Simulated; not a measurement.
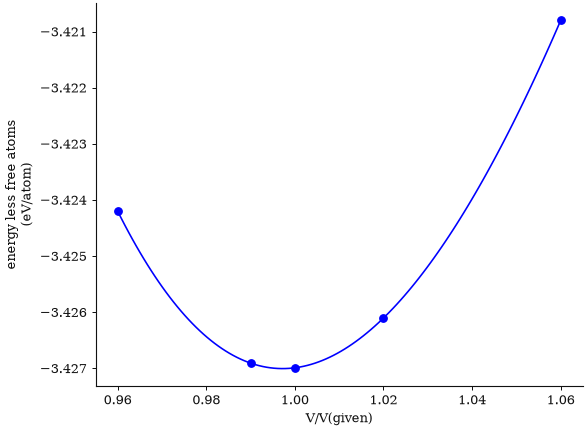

The plot gives the computed energy less free atoms against V/V(given).

How it was computed, with an electronic-structure code: periodic Kohn-Sham DFT of a crystal at fixed atoms, scaled to the stated factor times the given cell; pressure positive in compression, energy less spherical unpolarised free atoms. Level: PBEsol.

Question: For which of these solids was it computed?
A. RbCl, Fm-3m (No. 225), 35.1 Å³/atom
B. InTe, Fm-3m (No. 225), 24.0 Å³/atom
C. ZnS, P6_3mc (No. 186), 19.6 Å³/atom

Answer: A, RbCl: energy less free atoms from −3.4270 eV/atom to −3.4208 eV/atom, V0 35 Å³/atom, B0 16.7 GPa. The others give: InTe, energy less free atoms from −3.4362 eV/atom to −3.1487 eV/atom; ZnS, energy less free atoms from −3.7799 eV/atom to −3.7549 eV/atom, V0 19.27 Å³/atom, B0 78 GPa.

For InTe, limits of the calculation: no spin-orbit coupling on heavy atoms; the volumes run don't bracket the minimum of the energy, so any equilibrium value is extrapolated.

For ZnS, limits of the calculation: shape and atomic fractions are frozen while scaling, which makes layered, chain and framework solids too stiff.

Time and hardware: 22 timed runs behind this (inputs of 2 to 4 atoms) took 3 to 27 s of wall time each (median 15 s), on one thread of various AMD EPYC, Arm Neoverse and Intel Xeon processors. The hosts were shared, and the program was a development build.
